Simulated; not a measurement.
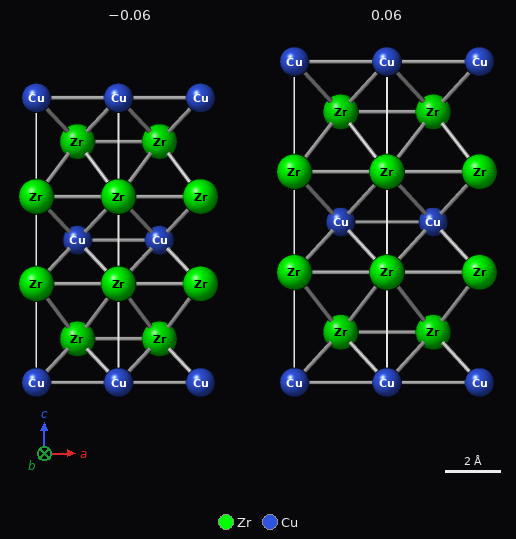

Solid Zr₂Cu (set up in I4/mmm), under equal strain along all axes (cell held, atoms relaxed), with energies (extrapolated to zero smearing) counted from the relaxed crystal, which is the row at zero. The picture shows the first and the last member. A ball-and-stick model of the cell of the calculation, repeated 2 × 1 × 1 with one cell outlined, seen along the b axis.

Computed with an electronic-structure code: DFT PBE, scalar-relativistic, plane waves, PAW. Set-up: plane-wave cutoff 420 eV; k-point mesh 12 × 12 × 4; occupations gaussian; smearing width 0.1 eV; no spin polarisation; atoms relaxed in a fixed cell; force threshold 0.008 eV/Å.

```
strain  energy (meV/atom)  a (Å)   c (Å)
 −0.06             256.77  3.037  10.531
 −0.04                  ?      ?       ?
 −0.02              25.11  3.166  10.979
   0.0               0.00  3.231  11.203
  0.02              22.75  3.295  11.427
  0.04              85.26  3.360  11.651
  0.06             180.41  3.425  11.875
```

Question: Fill in the missing row.

Answer: A parabola through three neighbouring rows (−0.06, −0.02, 0.0) gives, with Lagrange weights, (0.3333)(256.77) + (1.0000)(25.11) + (−0.3333)(0.00) = 110.69 meV/atom. The calculation gives 107.29 meV/atom (a = 3.102 Å, c = 10.755 Å). The estimate is 3.40 meV/atom too high. From the first member to the last: Zr–Zr 3.230 → 3.722 Å, Zr–Zr 3.037 → 3.425 Å, Cu–Cu 3.037 → 3.425 Å.

The whole series:

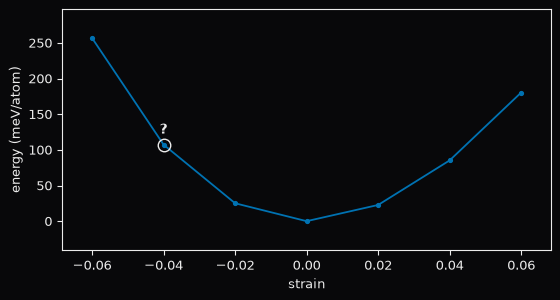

Wall times with 6 atoms in the input, where recorded: PBE single point, 7.6 s; PBE relaxation (6 runs), 40 to 70 s each. They ran on one thread (processor not recorded). Launch command: `dft run input.yaml --threads 1 --pin off --max-ram 1331MiB --backend cpu --events-out ev --progress --plain --runs-dir out`. Each time covers all that its run computed. The program was a development build.
